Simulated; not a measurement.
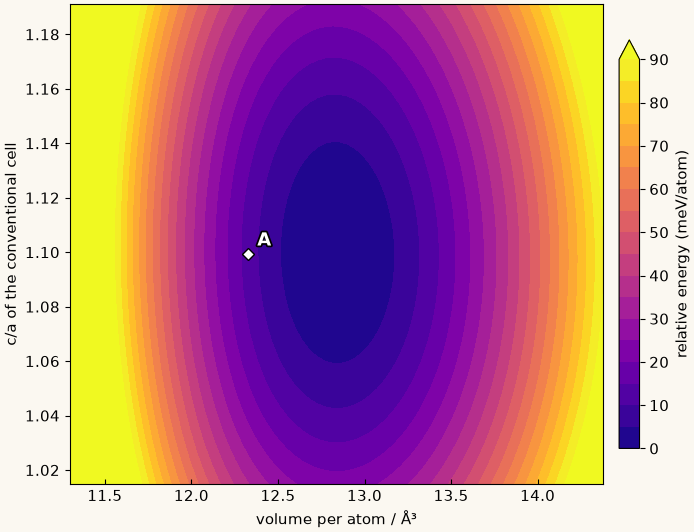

SiO₂ (P3_121, No. 152; 9 atoms in the cell). 
- The energy is mapped over volume and the cell's shape.
- Coordinates scanned: (1) volume per atom; (2) c/a of the conventional cell.
- Nothing is relaxed (fractional coordinates fixed).
- The scan uses a 7 × 7 grid.
- Points are written as (first, second).
- Energies are in meV/atom, from the lowest grid point.
- Theory: DFT PBEsol, scalar-relativistic, plane waves, PAW. Settings: cutoff 520 eV, k-mesh 6×6×6, gaussian smearing 0.05 eV, no spin polarisation.

The picture shows filled contours, one colour for all values above the top of the scale, the point A. Between grid points the surface is interpolated.

Question: Is A at rest? If not, where is it pushed?

Answer: A, at (12.32 Å³, 1.099), is not a stationary point. The computed force is 52 meV/atom for each Å³ towards larger values of volume per atom and nearly zero along c/a of the conventional cell.

PAW datasets: the set soft_1.

The run behind this (9 atoms in its input) needed 13 min of wall time on 2 threads of Arm Neoverse N1. The command was `dft run input.yaml --threads 2 --pin off --max-ram 4096MiB --backend cpu --events-out ev --progress --plain --runs-dir out`. The host was shared, and the program was a development build.
